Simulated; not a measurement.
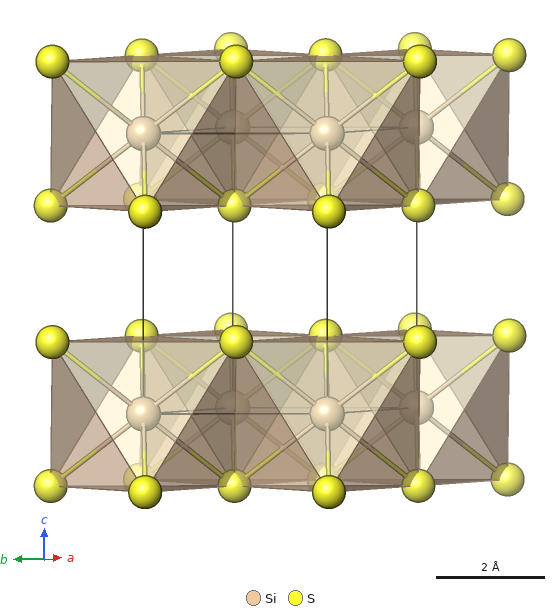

Reference structure: a symmetric starting cell of SiS2 (made from another compound by putting Si in place of Sn). The picture is a polyhedral view of the cell of the calculation, seen from a free direction.

Theory: DFT PBE, scalar-relativistic, plane waves, PAW. (plane-wave cutoff 420 eV; k-point mesh 12 × 12 × 8; occupations gaussian; smearing width 0.02 eV; no spin polarisation)

Change: All lengths are scaled by −3.2 % (volume −9.3 %), the atoms keeping their fractional coordinates. No relaxation follows. The starting cell wasn't computed here and needn't be at equilibrium, so pressure and forces aren't due to the change alone.

The input:
```yaml
crystal:
  lattice:
    - [3.3159295067, 0.0, 0.0]
    - [-1.6579647533, 2.8716791899, 0.0]
    - [0.0, 0.0, 5.0628671813]
  atoms:
    - { symbol: Si, position: [0.0, 0.0, 0.0] }
    - { symbol: S, position: [0.6666666667, 0.3333333333, 0.2639] }
    - { symbol: S, position: [0.3333333333, 0.6666666667, 0.7361] }
basis:
  ecutwfc: 420
kpoints:
  mp_grid: { grid: [12, 12, 8] }
hamiltonian:
  xc: pbe
scf:
  occupations: { method: gaussian, width: 0.02 }
output:
  forces: true
  stress: true
  eigenvalues: true
```

Command:
```bash
dft run input.yaml --threads 1 --pin off --max-ram 1331MiB --backend cpu --events-out ev --progress --plain --runs-dir out
```

Predict the response.

Answer. The pressure is 3.1 GPa (not all of it need come from the change, since the unchanged cell can be under pressure at this level too). The principal stresses (compression positive) are 6.6 GPa along c and 1.4 GPa across it. The largest forces, 0.95 eV/Å, act on S2 and S3; on S2 it points along −c. Some distances before and after: S–Si 2.411 → 2.335 Å. The space group stays P-3m1 (No. 164).

Drawn alike, the variant:

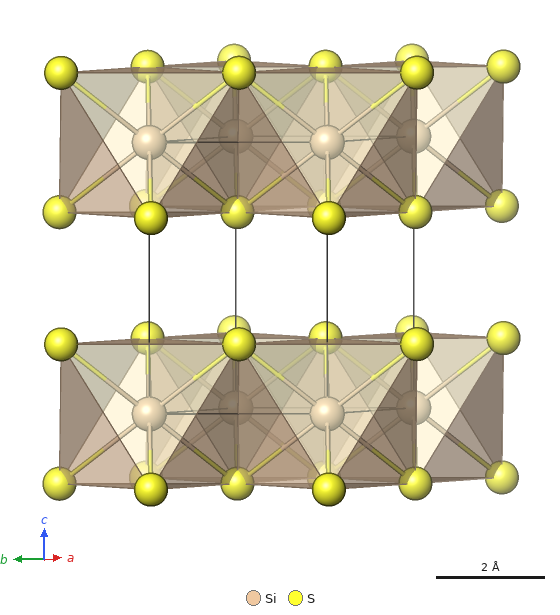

The PBE single point behind this (3 atoms in its input) took 4.9 s of wall time on one thread (processor not recorded). The program was a development build.
